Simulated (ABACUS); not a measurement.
**A series of single points on TiSe₂**

System: TiSe₂ (P-3m1, 3 atoms in the cell).
Method: Kohn-Sham DFT of a periodic cell, PBEsol, PseudoDojo NC SR 0.4.1 PBEsol standard, no spin polarisation (ABACUS 3.10.1).

The 7 runs differ only in the geometry, by an even scaling of the cell at fixed fractional positions. The structure derives from an entry of the Crystallography Open Database.

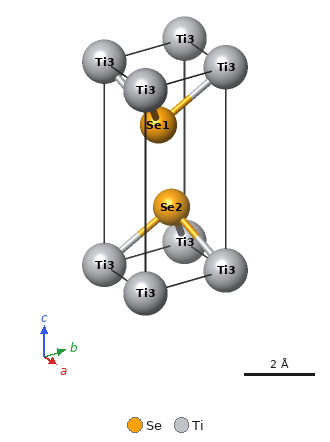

Figure 1. The structure of run 4 (ball-and-stick view of the cell of the calculation, seen slightly off an axis; atoms are numbered from 1 in the order of the input). An atom can appear more than once, as a periodic image.

### Input file of run 4
```
INPUT_PARAMETERS
suffix              TiSe2
calculation         scf
basis_type          pw
pseudo_dir          ./
symmetry            1
dft_functional      pbesol
ecutwfc             87
pseudo_rcut         7
nspin               1
nbands              27
ks_solver           dav
smearing_method     fd
smearing_sigma      0.00367493
scf_thr             1e-08
scf_nmax            100
mixing_type         broyden
mixing_beta         0.7
cal_force           1
cal_stress          1
kpar                4
```

### File STRU of run 4
```
ATOMIC_SPECIES
Se 78.9710 Se.upf
Ti 47.8670 Ti.upf

LATTICE_CONSTANT
1.8897261246

LATTICE_VECTORS
3.5360000000 0.0000000000 0.0000000000
-1.7680000000 3.0622658278 0.0000000000
0.0000000000 0.0000000000 6.0040000000

ATOMIC_POSITIONS
Direct

Se
0.0
2
0.6666666667 0.3333333333 0.7448000000 1 1 1
0.3333333333 0.6666666667 0.2552000000 1 1 1

Ti
0.0
1
0.0000000000 0.0000000000 0.0000000000 1 1 1
```

### File KPT of run 4
```
K_POINTS
0
Gamma
9 9 5 0 0 0
```

Command:
```bash
OMP_NUM_THREADS=1 mpirun -np 4 abacus > log
```

Run 5 differs from it as follows:
```diff
-3.5360000000 0.0000000000 0.0000000000
--1.7680000000 3.0622658278 0.0000000000
-0.0000000000 0.0000000000 6.0040000000
+3.5594179010 0.0000000000 0.0000000000
+-1.7797089505 3.0825463250 0.0000000000
+0.0000000000 0.0000000000 6.0437627482
```

### Results, with one run withheld

```tsv
run	volume per atom (Å³)	free energy per atom, from the lowest run given (meV)	pressure (GPa)
1	20.371	6.41	3.18
2	20.804	0.58	1.15
3	21.237	0.00	−0.70
4	21.671	4.14	−2.35
5	22.104	?	?
6	22.538	24.72	−5.17
7	22.971	40.36	−6.36
```

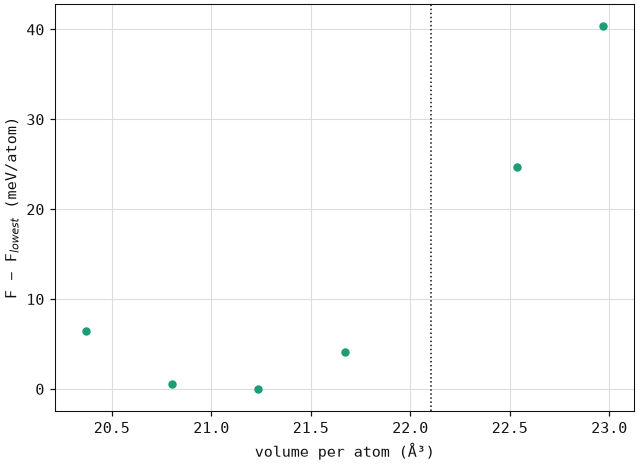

Figure 2. Free energy per atom of the runs given; the dotted line marks run 5.

Estimate the energy of run 5 from the others.

A cubic polynomial in V^(−2/3) (the Birch–Murnaghan form), fitted to the 6 runs given, misses them by at most 0.01 meV per atom. With x = V^(−2/3) − 0.12907 Å⁻², it reads F = 2.7221 − 3057.3 x + 7.5731e+05 x² + 3.8998e+05 x³ (meV per atom). At run 5 it gives 12.51 meV per atom, and the run itself gives 12.52. The slope of the fit gives a pressure −dF/dV of −3.83 GPa there, and the run prints −3.84 GPa. The fit has its minimum at 21.070 Å³ per atom, where V d²F/dV² gives 88.2 GPa. Cell shape and fractional positions are held, so this is the stiffness under even scaling; the relaxed bulk modulus wasn't computed and can be far lower in a crystal of layers, chains or molecules like this one.

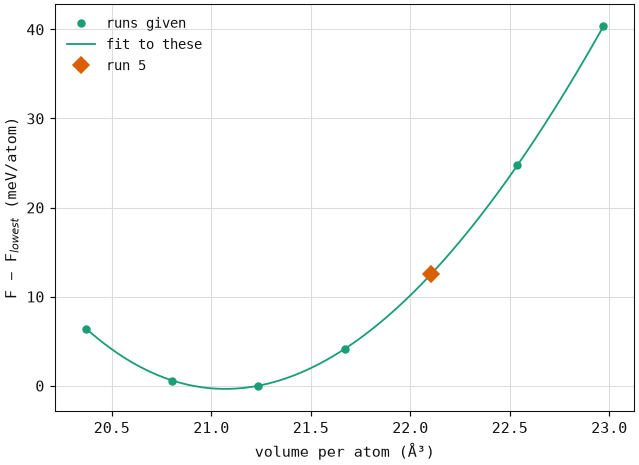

Figure 3. The fit and the withheld run.

### Some lines of the output (run 5)
```
[...]
 E_Fermi        0.7256429727         9.8728791429
 E_Fermi        0.6186995568         8.4178393228
 E_Fermi        0.7284874664         9.9115804645
 E_Fermi        0.7167811027         9.7523072151
 E_Fermi        0.7107699060         9.6705206882
 E_Fermi        0.7090288094         9.6468318544
 E_Fermi        0.7088330353         9.6441682111
 E_Fermi        0.7089012391         9.6450961705
 E_KS(sigma->0) -603.2883029044      -8208.1584562493
 E_Fermi        0.7089545857         9.6458219886
 final etot is -8208.1617406 eV
 EFERMI = 9.6458219886 eV
 TOTAL-PRESSURE: -38.353997 KBAR
 !FINAL_ETOT_IS -8208.1617406266486796 eV
```

Wall time of the runs with 3 atoms in the input: PBEsol equation of state (6 runs), 24 to 29 s each on 4 MPI ranks of Intel Xeon 6975P-C (Granite Rapids); PBEsol single point, 43 s on 4 MPI ranks of Intel Xeon Platinum 8375C (Ice Lake). The times give a sense of scale, and aren't a controlled comparison. The hosts were shared, so the times are rough.
